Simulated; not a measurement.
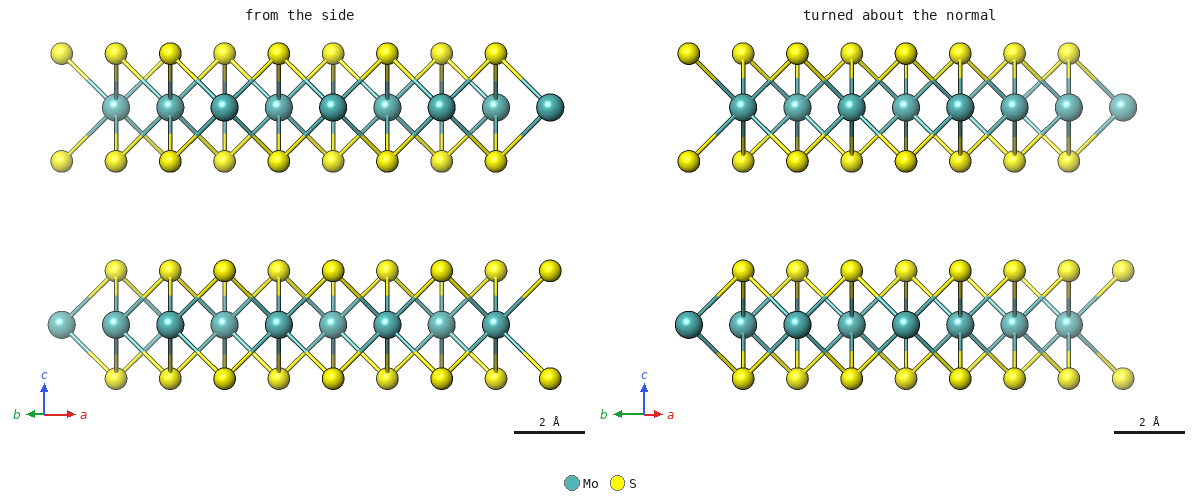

A ball-and-stick picture of a periodic slab, seen from the side and turned about the normal. The surface normal points up in side views; the vacuum is left out. 4×3 cells are drawn in the plane, with atoms at the edges repeated.

The cell holds 2 Mo, 4 S.

How is each face terminated?

Answer. The top face ends in S, the bottom face in S. The two faces are alike.

How far does the slab extend along the normal?

Answer. About 9 Å from the lowest to the highest atom.

What layers make up the slab, from top to bottom?

Answer. Six planes: S / Mo / S / S / Mo / S.

The model was built from a structure based on an entry of the Materials Project. What is shown is the relaxed result from the program, DFT PBEsol, scalar-relativistic, plane waves, PAW.

Timing: a run of the PBEsol cell relaxation behind this (6 atoms in its input) needed 34 s on one thread of AMD EPYC 9R45 (Zen 5), with a peak memory of 0.6 GiB. The host was shared, and the program was a development build.
